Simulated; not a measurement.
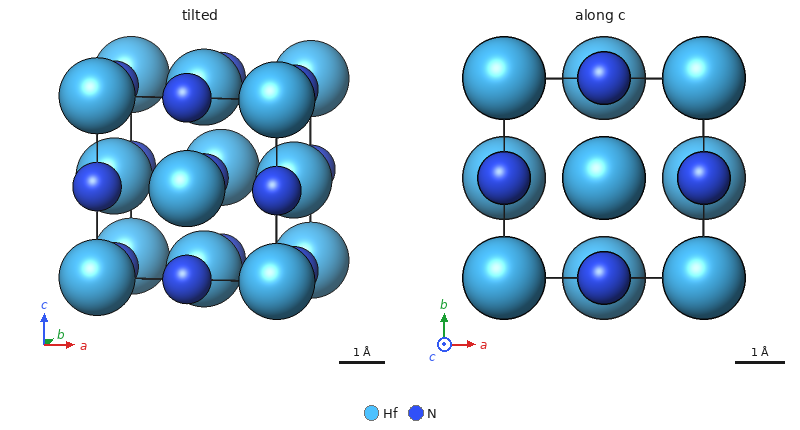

Shown here is a spheres-only view of the crystal, taken slightly off an axis and along the c axis. The conventional unit cell is drawn as a box.

Lattice parameters: a = 4.157 Å, b = 4.157 Å, c = 4.157 Å, α = 90.00°, β = 90.00°, γ = 90.00°.

The composition is HfN.

Question: Lattice type?

Answer: Face-centred cubic.

Question: Determine the space group.

Answer: Fm-3m (No. 225), with Hf on 4a and N on 4b.

Question: Which textbook structure type do you recognise?

Answer: Rock salt (NaCl type).

The cell started as a structure as deposited in the Crystallography Open Database. The cell was then strained or its atoms displaced on purpose. It went into a calculation with the program.

At this level of theory the cell isn't at rest (compressed, at 103 GPa), so its distances can differ from those at equilibrium, the more so the softer the solid.

The LDA single point behind this (2 atoms in its input) took 2.3 s of wall time on one thread (processor not recorded). The program was a development build.
